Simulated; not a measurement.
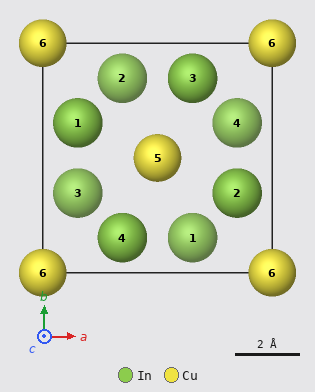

Solid In2Cu (built on the database_140 type), before the relaxation. Style: spheres-only. Shown: the conventional cell (2 times the calculation's cell), along the c axis. Lengths and directions refer to the drawn axes.

Case: structure listed in a database for this formula (I4/mcm, No. 140).

Method: DFT r2SCAN, scalar-relativistic, plane waves, PAW.

The input:
```yaml
crystal:
  lattice:
    - [-3.593269, 3.593269, 2.55047]
    - [3.593269, -3.593269, 2.55047]
    - [3.593269, 3.593269, -2.55047]
  atoms:
    - { symbol: In, position: [0.6528705, 0.1528705, 0.805741] }
    - { symbol: In, position: [0.3471295, 0.8471295, 0.194259] }
    - { symbol: In, position: [0.8471295, 0.6528705, 0.5] }
    - { symbol: In, position: [0.1528705, 0.3471295, 0.5] }
    - { symbol: Cu, position: [0.5, 0.5, 0.0] }
    - { symbol: Cu, position: [0.0, 0.0, 0.0] }
basis:
  ecutwfc: 500
kpoints:
  mp_grid: { grid: [10, 10, 10] }
hamiltonian:
  xc: r2scan
scf:
  occupations: { method: gaussian, width: 0.1 }
output:
  forces: true
  stress: true
  eigenvalues: true
relax:
  adjacent_minimum: "off"
  f_tol: 0.01
  max_steps: 80
  cell: { stress_tol: 0.05 }
```

Command:
```bash
dft run input.yaml --threads 1 --pin off --max-ram 2560MiB --backend cpu --events-out ev --progress --plain --runs-dir out
```

Q: Predict the outcome.

A: The largest moves relative to the cell, 0.020 Å, are those of In1, In2, In3 and In4. In4 goes along [−1 1 0]. Cu stays in place. The drawn cell changes as follows: a = b 7.187 → 7.045 Å (−2.0 %), c 5.101 → 5.089 Å (−0.2 %); the volume changes by −4.1 %. Near-neighbour distances that change, for instance: In1–Cu5 2.726 → 2.665 Å, In1–In2 3.107 → 3.086 Å, Cu5–Cu6 2.550 → 2.545 Å. The space group stays I4/mcm (No. 140). The energy falls by 9.0 meV per atom in 4 accepted moves (5 points after the start). Largest force component: 0.11 eV/Å at the start, 0.00093 eV/Å at the end. The pressure goes from −2.38 to 0.00 GPa. At 1 point the geometry stayed and the basis and grid were re-selected for the new cell (energy shift of 0.2 meV per atom at most each time). The run took 7.7 min on 1 thread of Arm Neoverse V2, with other jobs on the host, peak memory 1.2 GiB.

After the run, drawn alike:

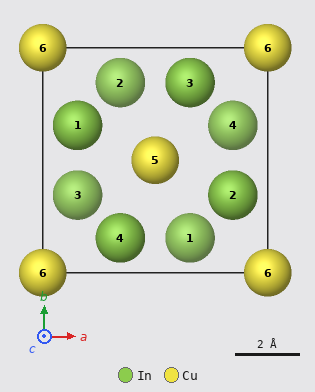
